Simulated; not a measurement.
## Electronic structure of Bi$_{4}$Se$_{3}$ in real space

```
Bi Se
1.0
     4.27342    0.00000    0.00000
    -2.13671    3.70089    0.00000
     0.00000    0.00000   39.57635
Bi Se
12 9
Direct
  0.00000 0.00000 0.14450
  0.66667 0.33333 0.47783
  0.33333 0.66667 0.81117
  0.66667 0.33333 0.18883
  0.33333 0.66667 0.52217
  0.00000 0.00000 0.85550
  0.00000 0.00000 0.28710
  0.66667 0.33333 0.62043
  0.33333 0.66667 0.95376
  0.66667 0.33333 0.04624
  0.33333 0.66667 0.37957
  0.00000 0.00000 0.71290
  0.33333 0.66667 0.08475
  0.00000 0.00000 0.41808
  0.66667 0.33333 0.75141
  0.33333 0.66667 0.24859
  0.00000 0.00000 0.58192
  0.66667 0.33333 0.91525
  0.00000 0.00000 0.00000
  0.66667 0.33333 0.33333
  0.33333 0.66667 0.66667
```

Space group R-3m.

The calculation used DFT PBE+D3(BJ), scalar-relativistic, plane waves, PAW.

In a PAW calculation such maps are meaningful between the atoms, not at the nuclei.

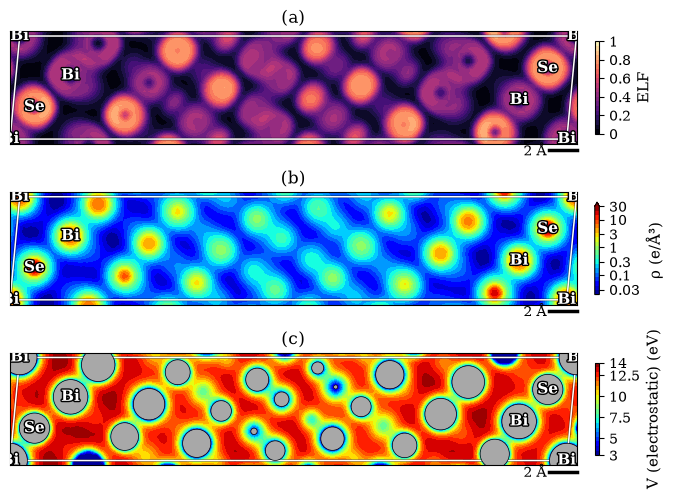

Figure 1. (a) electron localisation function; (b) valence charge density (pseudo); (c) electrostatic potential energy of an electron on the (111) plane of the conventional cell. Grey discs cover the atomic cores in the potential map.

### What does the map show?

- Atoms in the plane: Bi and Se.
- Atoms just off the plane (Bi, 0.3 Å away and Se, 0.3 Å away) can leave unmarked features too.
- Bi–Se (2.90 Å): ρ at the midpoint is about 0.31 e/Å³; the ELF is about 0.45 at the midpoint and 0.35 at its lowest between the atoms.
- Bi–Se (3.07 Å): ρ is about 0.22 e/Å³ halfway; the ELF is about 0.30 at the midpoint.
- Between the atoms the lowest density in this plane is 0.02 e/Å³.
- Outside the cores the potential energy rises away from the atoms and is highest about 2.6 Å from the nearest atoms; its zero is arbitrary.

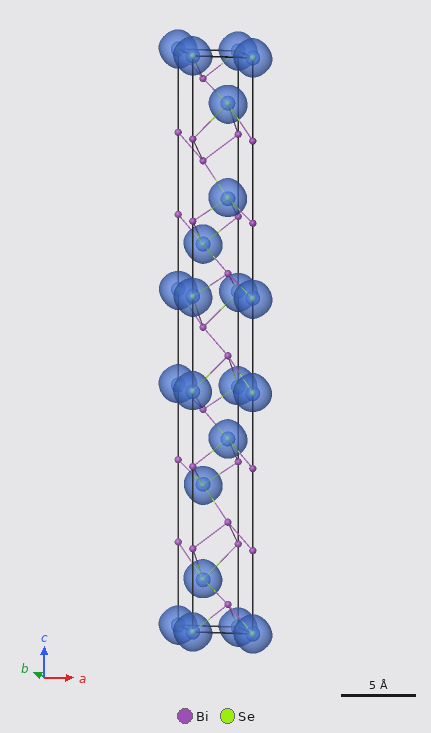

Figure 2. Isosurface of the ELF at 0.6 (blue), seen slightly off an axis. Only the valence region is drawn (cores and ρ < 0.01 e/Å³ removed). Sticks mark near contacts.

### Identify the bonds, lone pairs and shells in this picture.

The surface consists of nine regions wrapped around Se (the valence shell of each), counted in one cell of 21 atoms. Regions shared between cells count once. Along the contacts the grid gives the following. Bi–Bi (3.03 Å): the ELF reaches about 0.50 near the midpoint.

### Does the calculation give a band gap?

It has no gap at the Fermi level in this calculation.

Cost: the PBE+D3(BJ) cell relaxation behind this (7 atoms in its input) took 59 s of wall time on 8 threads of AMD EPYC 7B13 (Zen 3), with a peak memory of 1.5 GiB. Command: `dft run input.yaml --threads 8 --pin off --max-ram 15360MiB --backend cpu --events-out ev --progress --plain --runs-dir out`. The host was shared, so the time is rough. The program was a development build.
